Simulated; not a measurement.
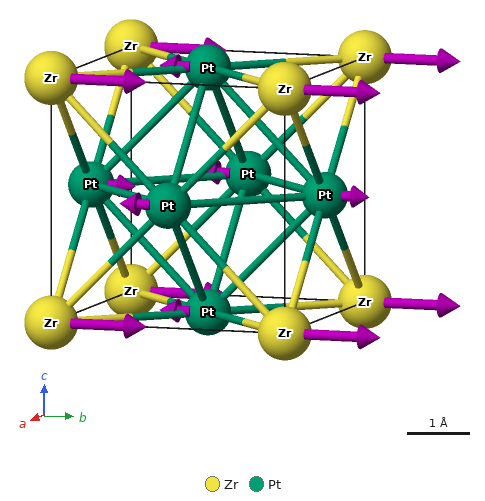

Normal modes of solid ZrPt$_{3}$ at 1.02 times its rest volume, space group Pm-3m (No. 221), at the zone centre. The optical levels lie at 111 (×3), 135 (×3), 167 (×3) cm⁻¹. One mode is drawn. Displacements are drawn as purple arrows; their common scale and sign are arbitrary. A ball-and-stick model of the cell of the calculation, seen slightly off an axis.

Computed with DFT PBEsol, scalar-relativistic, plane waves, PAW. Set-up: plane-wave cutoff 420 eV; k-point mesh 10 × 10 × 10; occupations fermi dirac; smearing width 0.15 eV; no spin polarisation.

The frequencies depend somewhat on the k-mesh and the smearing.

Q: Which of these frequencies is the drawn mode's?

A: The level at 167 cm⁻¹. This is the T₁u mode (triply degenerate; one member of the set is drawn), the highest optical level, infrared-active by symmetry. All motion is along b; the kinetic energy is shared as Pt 50 %, Zr 50 %. In this calculation the crystal has no gap, so free carriers would screen its infrared response.

The PBEsol phonon run behind this took 3.6 min of wall time on one thread of Arm Neoverse V2, with a peak memory of 1.8 GiB. The command was `dft run input.yaml --threads 1 --pin off --max-ram 3072MiB --backend cpu --events-out ev --progress --plain --runs-dir out`. The host was shared with other jobs. The program was a development build.
